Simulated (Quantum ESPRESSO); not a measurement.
# Projected density-of-states run of Cu₂S (part 1 of 2)

- system: Cu₂S (3 atoms in the cell)
- method: Kohn-Sham DFT of a periodic cell, BEEF-vdW, DFT+U, JTH 2.0 PBE, spin-polarised (Quantum ESPRESSO 7.5)

The structure derives from a Materials Project entry.

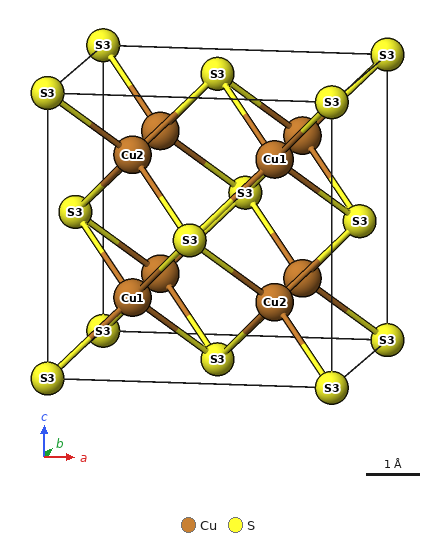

**Figure 1.** The structure as given in the input (ball-and-stick view of the cell 4 times as large as that of the calculation, set on its symmetry axes, seen slightly off an axis; atoms are numbered from 1 in the order of the input). Near neighbours in the crystal (not all of them lie inside the picture): Cu has 4 S at 2.40 Å; S has 8 Cu at 2.40 Å.

The input:
```
&CONTROL
  calculation = 'scf'
  prefix = 'pwscf'
  outdir = './tmp'
  pseudo_dir = './pseudo'
  tprnfor = .true.
  tstress = .true.
  disk_io = 'low'
/
&SYSTEM
  ibrav = 0
  nat = 3
  ntyp = 3
  ecutwfc = 36
  ecutrho = 216
  nbnd = 34
  input_dft = 'beef-vdw'
  occupations = 'smearing'
  smearing = 'gaussian'
  degauss = 0.00734986
  nspin = 2
  starting_magnetization(1) = 0.0316
  starting_magnetization(2) = -0.0316
  starting_magnetization(3) = 0
/
&ELECTRONS
  conv_thr = 6d-10
  electron_maxstep = 120
  mixing_beta = 0.05
/
ATOMIC_SPECIES
Cu1   63.5460 Cu.GGA_PBE-JTH.UPF
Cu2   63.5460 Cu.GGA_PBE-JTH.UPF
S     32.0600 S.GGA_PBE-JTH.UPF
CELL_PARAMETERS angstrom
   0.0000000000    2.7764780000    2.7764780000
   2.7764780000    0.0000000000    2.7764780000
   2.7764780000    2.7764780000    0.0000000000
ATOMIC_POSITIONS crystal
Cu1    0.2500000000    0.2500000000    0.2500000000
Cu2    0.7500000000    0.7500000000    0.7500000000
S      0.0000000000    0.0000000000    0.0000000000
K_POINTS automatic
3 3 3 0 0 0
HUBBARD {ortho-atomic}
U Cu1-3d 4.5
U Cu2-3d 4.5
```

File nscf.in:
```
&CONTROL
  calculation = 'nscf'
  prefix = 'pwscf'
  outdir = './tmp'
  pseudo_dir = './pseudo'
  disk_io = 'low'
/
&SYSTEM
  ibrav = 0
  nat = 3
  ntyp = 3
  ecutwfc = 36
  ecutrho = 216
  nbnd = 34
  input_dft = 'beef-vdw'
  occupations = 'tetrahedra_opt'
  nspin = 2
  starting_magnetization(1) = 0.0316
  starting_magnetization(2) = -0.0316
  starting_magnetization(3) = 0
/
&ELECTRONS
  conv_thr = 1d-08
  electron_maxstep = 120
  mixing_beta = 0.05
/
ATOMIC_SPECIES
Cu1   63.5460 Cu.GGA_PBE-JTH.UPF
Cu2   63.5460 Cu.GGA_PBE-JTH.UPF
S     32.0600 S.GGA_PBE-JTH.UPF
CELL_PARAMETERS angstrom
   0.0000000000    2.7764780000    2.7764780000
   2.7764780000    0.0000000000    2.7764780000
   2.7764780000    2.7764780000    0.0000000000
ATOMIC_POSITIONS crystal
Cu1    0.2500000000    0.2500000000    0.2500000000
Cu2    0.7500000000    0.7500000000    0.7500000000
S      0.0000000000    0.0000000000    0.0000000000
K_POINTS automatic
5 5 5 0 0 0
HUBBARD {ortho-atomic}
U Cu1-3d 4.5
U Cu2-3d 4.5
```

File projwfc.in:
```
&PROJWFC
  prefix = 'pwscf'
  outdir = './tmp'
  filpdos = 'p'
  Emin = -1
  Emax = 24
  DeltaE = 0.05
/
```

Command:
```bash
OMP_NUM_THREADS=1 pw.x -in pw.in > pw.out
OMP_NUM_THREADS=1 pw.x -in nscf.in > nscf.out
OMP_NUM_THREADS=1 projwfc.x -in projwfc.in > projwfc.out
```

The program's output:
```
This program is part of the open-source Quantum ESPRESSO suite
     for quantum simulation of materials; please cite
         "P. Giannozzi et al., J. Phys.:Condens. Matter 21 395502 (2009);
         "P. Giannozzi et al., J. Phys.:Condens. Matter 29 465901 (2017);
         "P. Giannozzi et al., J. Chem. Phys. 152 154105 (2020);
          URL
     in publications or presentations arising from this work. More details at

     file Cu.GGA_PBE-JTH.UPF: wavefunction(s)  3S 3P 0P 3D 0D renormalized
     file Cu.GGA_PBE-JTH.UPF: wavefunction(s)  3S 3P 0P 3D 0D renormalized
     file S.GGA_PBE-JTH.UPF: wavefunction(s)  3S 0S 3P 0P renormalized

     **************************************************************************
     Initializing libbeef V0.1.2 with the BEEF-vdW functional.
     Citation: Wellendorff et al., PRB 85, 235149 (2012).
     **************************************************************************

     IMPORTANT: XC functional enforced from input :
     Exchange-correlation= BEEF-VDW
                           (   1   4  43  14   2   0   0)
     Any further DFT definition will be discarded
     Please, verify this is what you really want

     Message from routine setup:
     using ibrav=0 with symmetry is DISCOURAGED, use correct ibrav instead

     G-vector sticks info
     --------------------
     sticks:   dense  smooth     PW     G-vecs:    dense   smooth      PW
     Sum         823     547    163                15473     8393    1411

     Using Slab Decomposition

     bravais-lattice index     =            0
     lattice parameter (alat)  =       7.4201  a.u.
     unit-cell volume          =     288.8746 (a.u.)^3
     number of atoms/cell      =            3
     number of atomic types    =            3
     number of electrons       =        44.00
     number of Kohn-Sham states=           34
     kinetic-energy cutoff     =      36.0000  Ry
     charge density cutoff     =     216.0000  Ry
     scf convergence threshold =      6.0E-10
     mixing beta               =       0.0500
     number of iterations used =            8  plain     mixing
     Exchange-correlation= BEEF-VDW
                           (   1   4  43  14   2   0   0)
     Hubbard projectors: ortho-atomic
     Hubbard parameters of DFT+U (Dudarev formulation) in eV:
     U(Cu1-3d) =  4.5000
     U(Cu2-3d) =  4.5000

     Internal variables: lda_plus_u =T, lda_plus_u_kind = 0

     Internal variables: orbital_resolved =F, hub_pot_fix =F, apply_U = F

     celldm(1)=   7.420072  celldm(2)=   0.000000  celldm(3)=   0.000000
     celldm(4)=   0.000000  celldm(5)=   0.000000  celldm(6)=   0.000000

     crystal axes: (cart. coord. in units of alat)
               a(1) = (   0.000000   0.707107   0.707107 )
               a(2) = (   0.707107   0.000000   0.707107 )
               a(3) = (   0.707107   0.707107   0.000000 )

     reciprocal axes: (cart. coord. in units 2 pi/alat)
               b(1) = ( -0.707107  0.707107  0.707107 )
               b(2) = (  0.707107 -0.707107  0.707107 )
               b(3) = (  0.707107  0.707107 -0.707107 )

     PseudoPot. # 1 for Cu read from file:
     Cu.GGA_PBE-JTH.UPF
     Pseudo is Projector augmented-wave + core cor, Zval = 19.0
     Generated using ATOMPAW code
     Shape of augmentation charge: SINC**2
     Using radial grid of 1047 points,  6 beta functions with:
                l(1) =   0
                l(2) =   0
                l(3) =   1
                l(4) =   1
                l(5) =   2
                l(6) =   2
     Q(r) pseudized with 0 coefficients

     PseudoPot. # 2 for Cu read from file:
     Cu.GGA_PBE-JTH.UPF
     Pseudo is Projector augmented-wave + core cor, Zval = 19.0
     Generated using ATOMPAW code
     Shape of augmentation charge: SINC**2
     Using radial grid of 1047 points,  6 beta functions with:
                l(1) =   0
                l(2) =   0
                l(3) =   1
                l(4) =   1
                l(5) =   2
                l(6) =   2
     Q(r) pseudized with 0 coefficients

     PseudoPot. # 3 for S  read from file:
     S.GGA_PBE-JTH.UPF
     Pseudo is Projector augmented-wave + core cor, Zval =  6.0
     Generated using ATOMPAW code
     Shape of augmentation charge: SINC**2
     Using radial grid of  999 points,  4 beta functions with:
                l(1) =   0
                l(2) =   0
                l(3) =   1
                l(4) =   1
     Q(r) pseudized with 0 coefficients

     atomic species   valence    mass     pseudopotential
     Cu1              19.00    63.54600     Cu( 1.00)
     Cu2              19.00    63.54600     Cu( 1.00)
     S                 6.00    32.06000     S ( 1.00)

     Starting magnetic structure
     atomic species   magnetization
     Cu1             0.032
     Cu2            -0.032
     S               0.000

     24 Sym. Ops. (no inversion) found

   Cartesian axes

     site n.     atom                  positions (alat units)
         1        Cu1    tau(   1) = (   0.3535534   0.3535534   0.3535534  )
         2        Cu2    tau(   2) = (   1.0606602   1.0606602   1.0606602  )
         3        S      tau(   3) = (   0.0000000   0.0000000   0.0000000  )

     number of k points=     4  Gaussian smearing, width (Ry)=  0.0073
                       cart. coord. in units 2pi/alat
        k(    1) = (   0.0000000   0.0000000   0.0000000), wk =   0.0370370
        k(    2) = (   0.2357023   0.2357023  -0.2357023), wk =   0.2962963
        k(    3) = (   0.4714045   0.0000000  -0.0000000), wk =   0.2222222
        k(    4) = (  -0.0000000  -0.4714045   0.4714045), wk =   0.4444444

     Dense  grid:    15473 G-vectors     FFT dimensions: (  36,  36,  36)

     Smooth grid:     8393 G-vectors     FFT dimensions: (  30,  30,  30)

     Check: negative core charge=   -0.000011
     Generating pointlists ...
     new r_m :   0.2526 (alat units)  1.8743 (a.u.) for type    1
     new r_m :   0.2526 (alat units)  1.8743 (a.u.) for type    2
     new r_m :   0.2526 (alat units)  1.8743 (a.u.) for type    3

     Initial potential from superposition of free atoms

     starting charge      43.9994, renormalised to      44.0000

     negative rho (up, down):  2.607E-02 2.607E-02

     %%%%%%%%%%%%%%%%%%%%%%%%%%%%%%%%%%%%%%%%%%%%%%%%%%%%%%%%%%%%%%%%%%%%%%%%
     %                                                                      %
     % You are using vdW-DF, which was implemented by the Thonhauser group. %
     % Please cite the following two papers that made this development      %
     % possible and the two reviews that describe the various versions:     %
     %                                                                      %
     %   T. Thonhauser et al., PRL 115, 136402 (2015).                      %
     %   T. Thonhauser et al., PRB 76, 125112 (2007).                       %
     %   K. Berland et al., Rep. Prog. Phys. 78, 066501 (2015).             %
     %   D.C. Langreth et al., J. Phys.: Condens. Matter 21, 084203 (2009). %
     %                                                                      %
     % If you are calculating stress with vdW-DF, please also cite:         %
     %                                                                      %
     %   R. Sabatini et al., J. Phys.: Condens. Matter 24, 424209 (2012).   %
     %   C.M. Frostenson et al., Electr. Struct. 4, 014001 (2022).          %
     %                                                                      %
     %%%%%%%%%%%%%%%%%%%%%%%%%%%%%%%%%%%%%%%%%%%%%%%%%%%%%%%%%%%%%%%%%%%%%%%%

     %%%%%%%%%%%%%%%%%%%%%%%%%%%%%%%%%%%%%%%%%%%%%%%%%%%%%%%%%%%%%%%%%%%%%%%%
     %                                                                      %
     %  vdW-DF NEWS:                                                        %
     %                                                                      %
     %  * vdW-DF3 is now available. DOI: 10.1021/acs.jctc.0c00471           %
     %    use with input_dft = 'vdW-DF3-opt1' or 'vdW-DF3-opt2'             %
     %                                                                      %
     %  * Unscreened and range-separated hybrid vdW-DF-cx functionals       %
     %    DOI: 10.1063/1.4986522 and 10.1088/1361-648X/ac2ad2               %
     %    use with input_dft = 'vdW-DF-cx0'    and 'vdW-DF-ahcx'            %
     %  * Unscreened and range-separated hybrid vdW-DF2-b86r functionals    %
     %    DOI: 10.1063/1.4986522 and DOI: 10.1103/PhysRevX.12.041003        %
     %    use with input_dft = 'vdW-DF2-br0' and 'vdW-DF2-ahbr'             %
     %                                                                      %
     %%%%%%%%%%%%%%%%%%%%%%%%%%%%%%%%%%%%%%%%%%%%%%%%%%%%%%%%%%%%%%%%%%%%%%%%

     STARTING HUBBARD OCCUPATIONS:

     =================== HUBBARD OCCUPATIONS ===================
     ------------------------ ATOM    1 ------------------------
     Tr[ns(  1)] (up, down, total) =   5.00000  5.00000 10.00000
     Atomic magnetic moment for atom   1 =   0.00000
     SPIN  1
     eigenvalues:
       1.000  1.000  1.000  1.000  1.000
     eigenvectors (columns):
       1.000  0.000  0.000  0.000  0.000
       0.000  1.000  0.000  0.000  0.000
       0.000  0.000  1.000  0.000  0.000
       0.000  0.000  0.000  1.000  0.000
       0.000  0.000  0.000  0.000  1.000
     occupation matrix ns (before diag.):
       1.000  0.000  0.000  0.000  0.000
       0.000  1.000  0.000  0.000  0.000
       0.000  0.000  1.000  0.000  0.000
       0.000  0.000  0.000  1.000  0.000
       0.000  0.000  0.000  0.000  1.000
     SPIN  2
     eigenvalues:
       1.000  1.000  1.000  1.000  1.000
     eigenvectors (columns):
       1.000  0.000  0.000  0.000  0.000
       0.000  1.000  0.000  0.000  0.000
       0.000  0.000  1.000  0.000  0.000
       0.000  0.000  0.000  1.000  0.000
       0.000  0.000  0.000  0.000  1.000
     occupation matrix ns (before diag.):
       1.000  0.000  0.000  0.000  0.000
       0.000  1.000  0.000  0.000  0.000
       0.000  0.000  1.000  0.000  0.000
       0.000  0.000  0.000  1.000  0.000
       0.000  0.000  0.000  0.000  1.000
     ------------------------ ATOM    2 ------------------------
     Tr[ns(  2)] (up, down, total) =   5.00000  5.00000 10.00000
     Atomic magnetic moment for atom   2 =   0.00000
     SPIN  1
     eigenvalues:
       1.000  1.000  1.000  1.000  1.000
     eigenvectors (columns):
       1.000  0.000  0.000  0.000  0.000
       0.000  1.000  0.000  0.000  0.000
       0.000  0.000  1.000  0.000  0.000
       0.000  0.000  0.000  1.000  0.000
       0.000  0.000  0.000  0.000  1.000
     occupation matrix ns (before diag.):
       1.000  0.000  0.000  0.000  0.000
       0.000  1.000  0.000  0.000  0.000
       0.000  0.000  1.000  0.000  0.000
       0.000  0.000  0.000  1.000  0.000
       0.000  0.000  0.000  0.000  1.000
     SPIN  2
     eigenvalues:
       1.000  1.000  1.000  1.000  1.000
     eigenvectors (columns):
       1.000  0.000  0.000  0.000  0.000
       0.000  1.000  0.000  0.000  0.000
       0.000  0.000  1.000  0.000  0.000
       0.000  0.000  0.000  1.000  0.000
       0.000  0.000  0.000  0.000  1.000
     occupation matrix ns (before diag.):
       1.000  0.000  0.000  0.000  0.000
       0.000  1.000  0.000  0.000  0.000
       0.000  0.000  1.000  0.000  0.000
       0.000  0.000  0.000  1.000  0.000
       0.000  0.000  0.000  0.000  1.000

     Number of occupied Hubbard levels =   20.0000

     Atomic wfc used for Hubbard projectors are orthogonalized

     Starting wfcs are   44 randomized atomic wfcs

     Self-consistent Calculation

     iteration #  1     ecut=    36.00 Ry     beta= 0.05
     Davidson diagonalization with overlap
     ethr =  1.00E-02,  avg # of iterations =  6.1

     =================== HUBBARD OCCUPATIONS ===================
     ------------------------ ATOM    1 ------------------------
     Tr[ns(  1)] (up, down, total) =   4.85760  4.82107  9.67868
     Atomic magnetic moment for atom   1 =   0.03653
     SPIN  1
     eigenvalues:
       0.965  0.965  0.976  0.976  0.976
     eigenvectors (columns):
      -0.620  0.785  0.000 -0.000 -0.000
      -0.000 -0.000 -0.291 -0.322  0.901
      -0.000  0.000 -0.604 -0.668 -0.434
       0.785  0.620 -0.000  0.000  0.000
       0.000  0.000  0.742 -0.670 -0.000
     occupation matrix ns (before diag.):
       0.965 -0.000 -0.000  0.000  0.000
      -0.000  0.976 -0.000  0.000  0.000
      -0.000 -0.000  0.976  0.000  0.000
       0.000  0.000  0.000  0.965 -0.000
       0.000  0.000  0.000 -0.000  0.976
     SPIN  2
     eigenvalues:
       0.958  0.958  0.968  0.968  0.968
     eigenvectors (columns):
      -0.634  0.774  0.000 -0.000 -0.000
      -0.000 -0.000 -0.295 -0.468  0.833
      -0.000 -0.000 -0.588 -0.598 -0.545
       0.774  0.634 -0.000  0.000  0.000
       0.000  0.000  0.753 -0.650 -0.099
     occupation matrix ns (before diag.):
       0.958 -0.000 -0.000  0.000  0.000
      -0.000  0.968 -0.000  0.000  0.000
      -0.000 -0.000  0.968  0.000  0.000
       0.000  0.000  0.000  0.958 -0.000
       0.000  0.000  0.000 -0.000  0.968
     ------------------------ ATOM    2 ------------------------
     Tr[ns(  2)] (up, down, total) =   4.83731  4.85953  9.69684
     Atomic magnetic moment for atom   2 =  -0.02222
     SPIN  1
     eigenvalues:
       0.960  0.960  0.972  0.972  0.972
     eigenvectors (columns):
      -0.600 -0.800  0.000 -0.000  0.000
      -0.000  0.000 -0.297 -0.437 -0.849
      -0.000 -0.000 -0.589 -0.616  0.523
       0.800 -0.600 -0.000  0.000 -0.000
       0.000  0.000  0.751 -0.656  0.075
     occupation matrix ns (before diag.):
       0.960 -0.000 -0.000  0.000  0.000
      -0.000  0.972 -0.000  0.000  0.000
      -0.000 -0.000  0.972  0.000  0.000
       0.000  0.000  0.000  0.960 -0.000
       0.000  0.000  0.000 -0.000  0.972
     SPIN  2
     eigenvalues:
       0.966  0.966  0.976  0.976  0.976
     eigenvectors (columns):
      -0.598 -0.802  0.000 -0.000  0.000
      -0.000  0.000 -0.294 -0.383 -0.876
      -0.000 -0.000 -0.596 -0.643  0.481
       0.802 -0.598 -0.000  0.000 -0.000
       0.000  0.000  0.747 -0.663  0.040
     occupation matrix ns (before diag.):
       0.966 -0.000 -0.000  0.000  0.000
      -0.000  0.976 -0.000  0.000  0.000
      -0.000 -0.000  0.976  0.000  0.000
       0.000  0.000  0.000  0.966 -0.000
       0.000  0.000  0.000 -0.000  0.976

     Number of occupied Hubbard levels =   19.3755

     Threshold (ethr) on eigenvalues was too large:
     Diagonalizing with lowered threshold

     Davidson diagonalization with overlap
     ethr =  2.48E-04,  avg # of iterations =  2.2

     negative rho (up, down):  2.635E-02 2.634E-02

     total energy              =   -1052.35711272 Ry
     estimated scf accuracy    <       0.11016760 Ry

     total magnetization       =     0.03 Bohr mag/cell
     absolute magnetization    =     0.17 Bohr mag/cell

     iteration #  2     ecut=    36.00 Ry     beta= 0.05
     Davidson diagonalization with overlap
     ethr =  2.50E-04,  avg # of iterations =  1.0

     negative rho (up, down):  2.851E-02 2.845E-02

     total energy              =   -1052.32352610 Ry
     estimated scf accuracy    <       0.08739936 Ry

     total magnetization       =     0.02 Bohr mag/cell
     absolute magnetization    =     0.16 Bohr mag/cell

     iteration #  3     ecut=    36.00 Ry     beta= 0.05
     Davidson diagonalization with overlap
     ethr =  1.99E-04,  avg # of iterations =  2.8

     negative rho (up, down):  2.851E-02 2.845E-02

     total energy              =   -1052.34418555 Ry
     estimated scf accuracy    <       0.01248388 Ry

     total magnetization       =     0.01 Bohr mag/cell
     absolute magnetization    =     0.10 Bohr mag/cell

     iteration #  4     ecut=    36.00 Ry     beta= 0.05
     Davidson diagonalization with overlap
     ethr =  2.84E-05,  avg # of iterations =  2.1

     negative rho (up, down):  2.887E-02 2.879E-02

     total energy              =   -1052.34342305 Ry
     estimated scf accuracy    <       0.01282450 Ry

     total magnetization       =     0.01 Bohr mag/cell
     absolute magnetization    =     0.10 Bohr mag/cell

     iteration #  5     ecut=    36.00 Ry     beta= 0.05
     Davidson diagonalization with overlap
     ethr =  2.84E-05,  avg # of iterations =  1.0

     negative rho (up, down):  3.000E-02 2.984E-02

     total energy              =   -1052.34057406 Ry
     estimated scf accuracy    <       0.00902492 Ry

     total magnetization       =     0.01 Bohr mag/cell
     absolute magnetization    =     0.09 Bohr mag/cell

     iteration #  6     ecut=    36.00 Ry     beta= 0.05
     Davidson diagonalization with overlap
     ethr =  2.05E-05,  avg # of iterations =  2.0

     negative rho (up, down):  3.042E-02 3.041E-02

     total energy              =   -1052.34134829 Ry
     estimated scf accuracy    <       0.00558046 Ry

     total magnetization       =     0.01 Bohr mag/cell
     absolute magnetization    =     0.07 Bohr mag/cell

     iteration #  7     ecut=    36.00 Ry     beta= 0.05
     Davidson diagonalization with overlap
     ethr =  1.27E-05,  avg # of iterations =  3.0
```

Cost: the Quantum ESPRESSO run behind this (3 atoms in its input) took 3.8 min on one thread of Arm Neoverse V2. The host was shared, so the time is rough.
